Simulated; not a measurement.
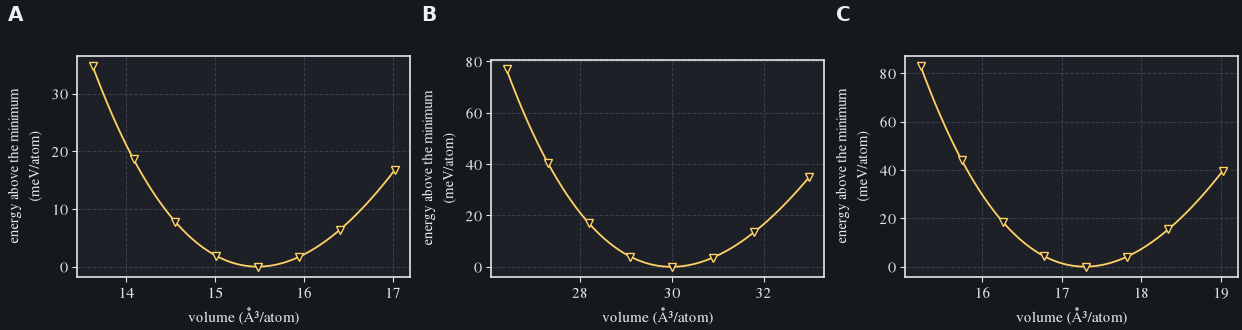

Each panel shows the energy above the minimum against volume for one of these solids: GaSb, F-43m (No. 216); Li₂S, Fm-3m (No. 225); ScAl₃, Pm-3m (No. 221).

Calculation: third-order Birch-Murnaghan fit to density functional energies at scaled volumes of the given relaxed cell, shape and atoms relaxed at each volume (as far as symmetry leaves them free); energies count from the fitted minimum; plane waves with PAW datasets, Γ-centred k mesh. Level: PBE, no spin polarisation.

### Match the panels to the solids.

A is Li₂S (energy above the minimum from 0.0 meV/atom to 34.8 meV/atom, V0 15.48 Å³/atom, B0 40.7 GPa); B is GaSb (energy above the minimum from 0.0 meV/atom to 76.9 meV/atom, V0 29.99 Å³/atom, B0 44.7 GPa); C is ScAl₃ (energy above the minimum from 0.0 meV/atom to 83.1 meV/atom, V0 17.29 Å³/atom, B0 86.2 GPa).

For GaSb, limits of the calculation: a crossing between the sampled k points may be missed; the gap is small or closes, and spin-orbit coupling could change it.

Cost: 24 of the runs behind this (inputs of 2 to 4 atoms) took 0.75 to 10 s of wall time each (median 3.2 s), on 1 to 4 threads of various AMD EPYC, Arm Neoverse and Intel Xeon processors. The hosts were shared, so the times are rough. The program was a development build.
